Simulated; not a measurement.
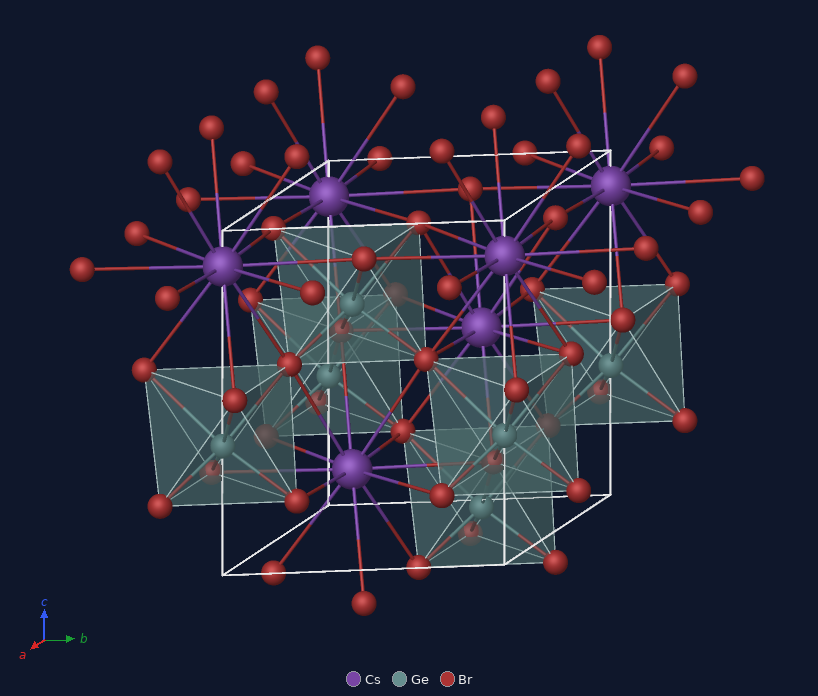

Drawn in the polyhedral manner and seen slightly off an axis. Lines trace the edges of the conventional unit cell. Some atoms of the next cells are drawn as well.

Bonding distances used: Br–Cs up to 4.73 Å, Br–Ge up to 3.12 Å (cut-off distances).

The composition is CsGeBr$_{3}$.

### To which atoms is each Ge bonded?

Six Br in a distorted octahedral arrangement.

### In how many dimensions do the bonds extend?

The bonds build a three-dimensional framework.

### What shapes are drawn, and how do they link up?

The polyhedra are GeBr6 octahedra; they share corners.

The structure was taken from a structure listed in the Materials Project. Atoms and cell were optimised with DFT, PBEsol, plane waves, PAW.

The PBEsol relaxation behind this (5 atoms in its input) took 16 s on 4 threads of Intel Xeon Platinum 8488C (Sapphire Rapids), with a peak memory of 0.58 GiB. The host was shared with other jobs. The program was a development build.
